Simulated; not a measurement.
## Energy of ZnS along a shift of atoms along one path

System: ZnS (P1, 4 atoms in the cell).
Method: DFT PBE, scalar-relativistic, plane waves, PAW, no spin polarisation.

The 5 runs differ only in the geometry, by a shift of atoms along one path in a fixed cell. The shift s is measured from run 3: S3 moves along the Cartesian direction (−0.50, −0.87, 0.00). The structure derives from an entry of the Crystallography Open Database.

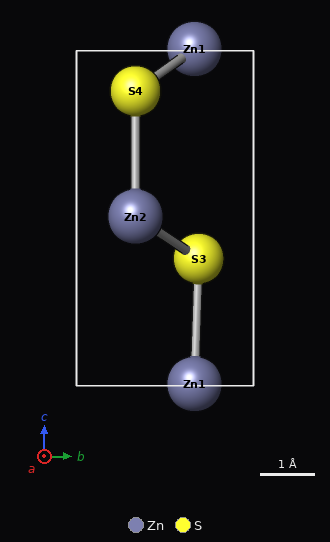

Figure 1. The structure of run 3 (ball-and-stick view of the cell of the calculation, along the a axis; atoms are numbered from 1 in the order of the input).

## Input of run 3
```yaml
crystal:
  lattice:
    - [3.8454929889, 0.0, 0.0]
    - [-1.9227464944, 3.3302946184, 0.0]
    - [0.0, 0.0, 6.3053333047]
  atoms:
    - { symbol: Zn, position: [0.3333333333, 0.6666666667, 0.0052197899] }
    - { symbol: Zn, position: [0.6666666667, 0.3333333333, 0.5052197899] }
    - { symbol: S, position: [0.3567373547, 0.690070688, 0.3797802101] }
    - { symbol: S, position: [0.6666666667, 0.3333333333, 0.8797802101] }
basis:
  ecutwfc: 420
kpoints:
  mp_grid: { grid: [12, 12, 4] }
hamiltonian:
  xc: pbe
scf:
  occupations: { method: gaussian, width: 0.05 }
output:
  forces: true
  stress: true
  eigenvalues: true
```

Command:
```bash
dft run input.yaml --threads 1 --pin off --max-ram 2560MiB --backend cpu --events-out ev --progress --plain --runs-dir out
```

Run 2 differs from it as follows:
```diff
-    - { symbol: S, position: [0.3567373547, 0.690070688, 0.3797802101] }
+    - { symbol: S, position: [0.4035453974, 0.7368787307, 0.3797802101] }
```

## Results, with one run withheld

```csv
run,shift s of S3 (Å),"free energy per atom, from the lowest run given (meV)",pressure (GPa),gap on the mesh (eV),force along the path (eV/Å)
1,−0.3600,167.32,3.56,1.98,3.458
2,−0.1800,?,?,?,?
3,0.0000,0.00,0.12,2.06,0.546
4,0.2700,18.75,0.52,2.05,−1.130
5,0.4500,99.99,2.21,2.02,−2.553
```

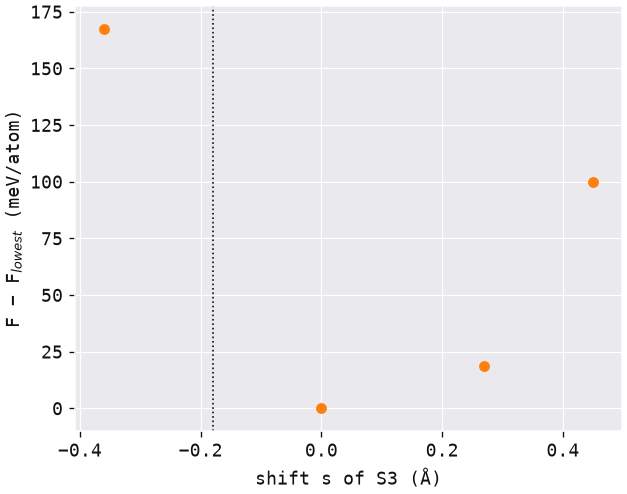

Figure 2. Free energy per atom of the runs given; the dotted line marks run 2.

Estimate the energy of run 2 from the others.

A quadratic polynomial in the coordinate, fitted to the 4 runs given, misses them by at most 0.01 meV per atom. With x = s − 0.0900, it reads F = −7.4924 − 6.7993 x + 848.17 x² (meV per atom). At run 2 it gives 56.18 meV per atom, and the run itself gives 51.40. The slope of the fit gives a force −dF/ds of 1.859 eV/Å along the path (summed over the atoms that move), and the printed forces give 1.787 eV/Å. The fit has its minimum at s = 0.0940 Å. The gap on the mesh lies between 1.98 eV (run 1) and 2.06 eV (run 3); run 2 has 2.03 eV. These are gaps of this functional on this mesh, which can miss the band edges; they aren't the measured gap.

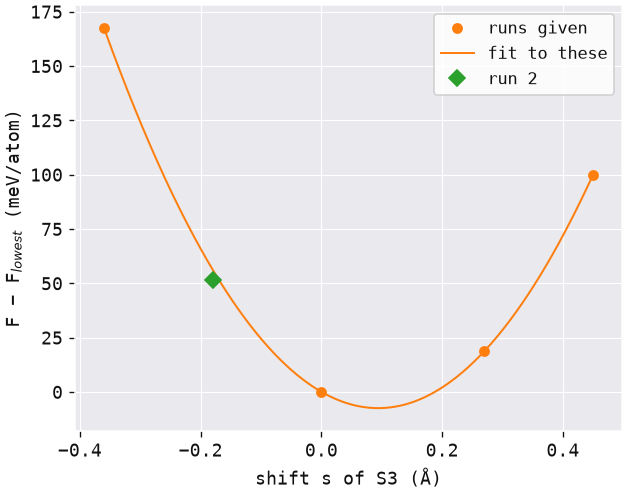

Figure 3. The fit and the withheld run.

## Output, shortened to warnings, some set-up lines, iterations and results (run 2)
```
Basis set: ecut = 420 eV, 1581 PW (Γ), exchange–correlation on 54×54×90 points (8 copies of the dense FFT grid, shifted against one another)
Symmetry: 1 space group operations
k-points: 292 of 576 (time reversal used)
Initial density: superposition of atomic densities (neutral atoms: chi_scale 0, normalization atom), corrected by the library's trained network
[...]
SCF iter   1: F=—  HF=-8445.227046 eV  |F-HF|=—  |Δ(HF+E_count)|=         —  Δρ=6.22e-4  dr2=3.49e-4  ethr=1.77e-3  ⟨swp⟩=5.9  Hψ=30579  notcnv=0
SCF iter   2: F=—  HF=-8445.227338 eV  |F-HF|=—  |Δ(HF+E_count)|=   2.92e-4  Δρ=4.39e-4  dr2=1.48e-4  ethr=9.71e-7  ⟨swp⟩=3.0  Hψ=15524  notcnv=0
SCF iter   3: F=—  HF=-8445.227459 eV  |F-HF|=—  |Δ(HF+E_count)|=   1.21e-4  Δρ=3.38e-4  dr2=4.41e-5  ethr=4.10e-7  ⟨swp⟩=2.0  Hψ=11656  notcnv=0
SCF iter   4: F=—  HF=-8445.227368 eV  |F-HF|=—  |Δ(HF+E_count)|=   9.10e-5  Δρ=8.55e-5  dr2=6.36e-6  ethr=1.22e-7  ⟨swp⟩=2.0  Hψ=11087  notcnv=0
SCF iter   5: F=—  HF=-8445.227368 eV  |F-HF|=—  |Δ(HF+E_count)|=   1.28e-7  Δρ=4.26e-5  dr2=1.54e-6  ethr=1.77e-8  ⟨swp⟩=2.2  Hψ=8708  notcnv=0
SCF iter   6: F=-8445.227369 eV  HF=-8445.227369 eV  |F-HF|=1.03e-7  |Δ(HF+E_count)|=   1.12e-6  Δρ=1.09e-5  dr2=9.39e-8  ethr=2.78e-10  ⟨swp⟩=3.0  Hψ=29662  notcnv=0
SCF 1 converged in 6 iterations: F = -8445.227369 eV  dr2 = 9.39e-8
SCF converged after 6 iterations
Free energy (F): -8445.227369 eV
Harris-Foulkes:  -8445.227369 eV  (|F-HF|=1.03e-7)
Internal energy: -8445.227369 eV  (E = F + TS)
E sigma→0 (E₀):  -8445.227369 eV
Fermi energy:    6.560992 eV
--- Per-component energies (eV) ---
  E_band       = 0.976515
  E_kinetic    = 476.157055
  E_local      = -4124.300644  (includes V_loc(G=0)·N_el)
  E_nonlocal   = 1285.725860
  E_hartree    = 1723.536151
  E_xc         = -468.449468
  E_vxc        = -278.614752  (∫ρ·V_xc dr)
  E_paw        = -4857.271579  (= ΣΔE_a)
  E_vpaw       = -805.062193  (= ΣTr[D̂ρ^β])
  E_aug_tail   = -0.000712  (compensation charges beyond the density's cutoff)
  E_ewald      = -2480.624032
  E_smearing   = -0.000000  (= −TS)
  E_closure    = -0.000000  (closes the sum)
  Σ components = -8445.227369   (vs F -8445.227369, Δ=0.00e0)
--- Forces (eV/Å), atoms counted from 1 ---
  atom   1  Zn     0.03632797     0.07936779     0.04650850
  atom   2  Zn     0.18944703     1.68372042     0.40943351
  atom   3  S     -0.27817781    -1.90296296    -0.47452459
  atom   4  S      0.05239846     0.13986229     0.01857705
  max |Σ_I F_I| component: 1.25e-5 eV/Å
--- Stress (GPa, compression-positive) ---
       -1.602547      -1.070687       0.099765
       -1.070687       4.771651       2.173470
        0.099764       2.173469       0.457836
  P = ⅓ Tr σ = 1.2090 GPa (12.090 kbar)
```

Run times: 5 timed runs behind this (PBE single point; inputs of 4 atoms) took 39 to 52 s of wall time each (median 40 s), on one thread of Arm Neoverse V2. The hosts were shared, and the program was a development build.
